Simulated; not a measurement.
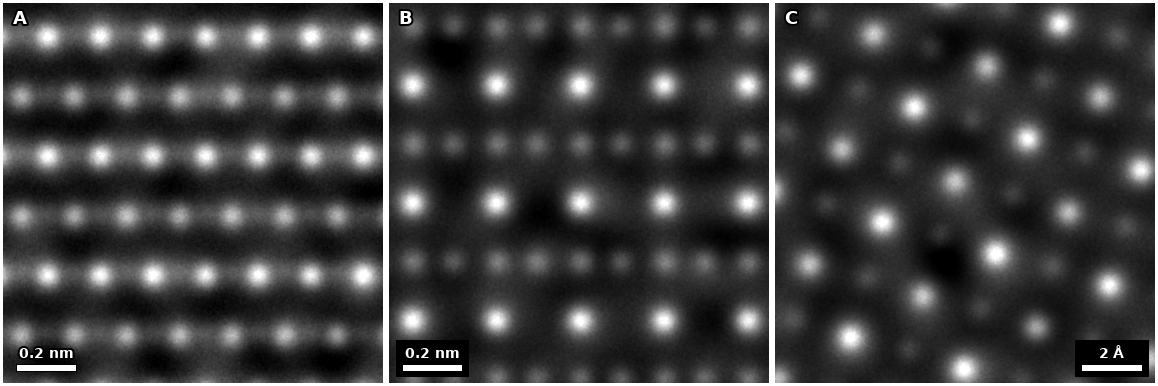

Three views of BaTiO₃ (P4mm, No. 99) along different zone axes. Simulated as the projected potential of neutral atoms (B = 0.5 Å²) blurred by a 0.50 Å probe, the thin-sample limit of integrated differential phase contrast. Shot noise and the speckle of an amorphous layer were added. Model: coordinates from a relaxation with DFT, PAW plane waves, pbe+U.

```xyz
5
Lattice="4.0251 0.0000 0.0000 0.0000 4.0251 0.0000 0.0000 0.0000 4.0831" Properties=species:S:1:pos:R:3 pbc="T T T"
Ba    0.0000    0.0000    0.0166
Ti    2.0126    2.0126    2.1028
O     2.0126    2.0126    3.9995
O     2.0126    0.0000    1.9976
O     0.0000    2.0126    1.9976
```

Question: Match the panels to the zone axes [100], [101] and [210].

Answer: A is [210]: projected cell 1.80 × 4.08 Å, 90°. B is [101]: projected cell 2.87 × 4.03 Å, 90°. C is [100]: projected cell 4.03 × 4.08 Å, 90°.

The run behind this (10 atoms in its input) needed 3.6 min of wall time on 2 threads of Intel Xeon Platinum 8259CL (Skylake/Cascade Lake), with a peak memory of 0.8 GiB. The host was shared, so the time is rough. The program was a development build.
